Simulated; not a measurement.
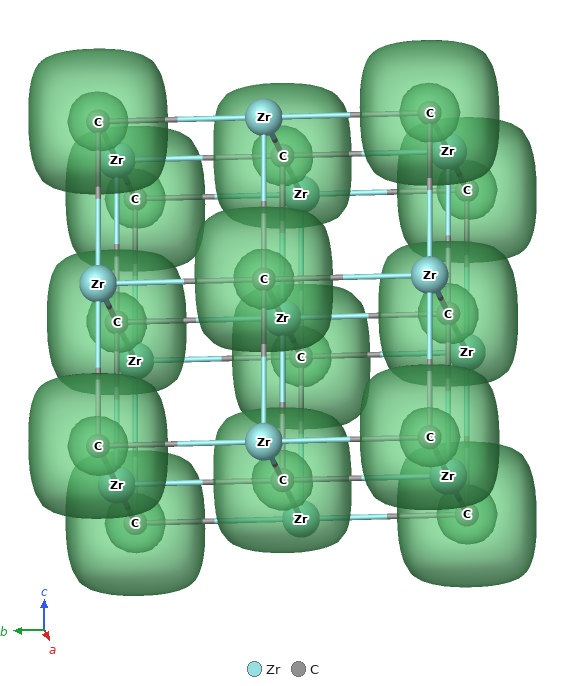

ZrC. Isosurface of the electron localisation function at 0.6 (green), seen at an oblique angle. Core shells and regions of very low density are left out. Sticks mark near contacts.

Space group Fm-3m; computed pressure about −15 GPa in this cell.

Level of theory: Kohn-Sham DFT of a periodic cell, r2SCAN with rVV10, built-in PAW.

In a PAW calculation such maps are meaningful between the atoms, not at the nuclei.

Input file:

```
crystal:
  lattice:
    - [0.0, 2.411384325, 2.411384325]
    - [2.411384325, 0.0, 2.411384325]
    - [2.411384325, 2.411384325, 0.0]
  atoms:
    - { symbol: Zr, position: [0.5, 0.5, 0.5] }
    - { symbol: C, position: [0.0, 0.0, 0.0] }
hamiltonian:
  xc: r2scan
  pseudopotentials: { kind: paw }
  dispersion: rvv10
kpoints:
  mp_grid: { grid: [10, 10, 10] }
scf:
  occupations: { method: fermi_dirac, width: 0.05 }
output:
  forces: true
  stress: true
  eigenvalues: true
  write_density: true
  write_potential: true
  elf: true
  volumetric_format: npy
```

Launched as:

```sh
dft run input.yaml --threads 2 --pin off --max-ram 5120MiB --backend cpu --events-out ev --progress --plain --runs-dir out
```

Below, planes, directions and counts refer to the conventional cell (a = 4.82 Å, b = 4.82 Å, c = 4.82 Å, α = 90.00°, β = 90.00°, γ = 90.00°).

> What do the ELF domains correspond to?

The surface consists of four regions wrapped around C (the valence shell of each), counted in one cell of 8 atoms. Any copies at cell faces, edges or corners count once.

Values along some short contacts:
Zr–C (2.41 Å): the ELF peaks at about 0.80 in the valence shell of C, 0.7 Å from its nucleus, and is about 0.25 at the midpoint (no localised pair shows between them).

> Metal or insulator at this level of theory?

It is gapless in this calculation (a metal or semimetal).

Run time: the run behind this (2 atoms in its input) needed 2.5 s on 2 threads of Arm Neoverse V2, with a peak memory of 0.4 GiB. The host was shared, so the time is rough. The program was a development build.
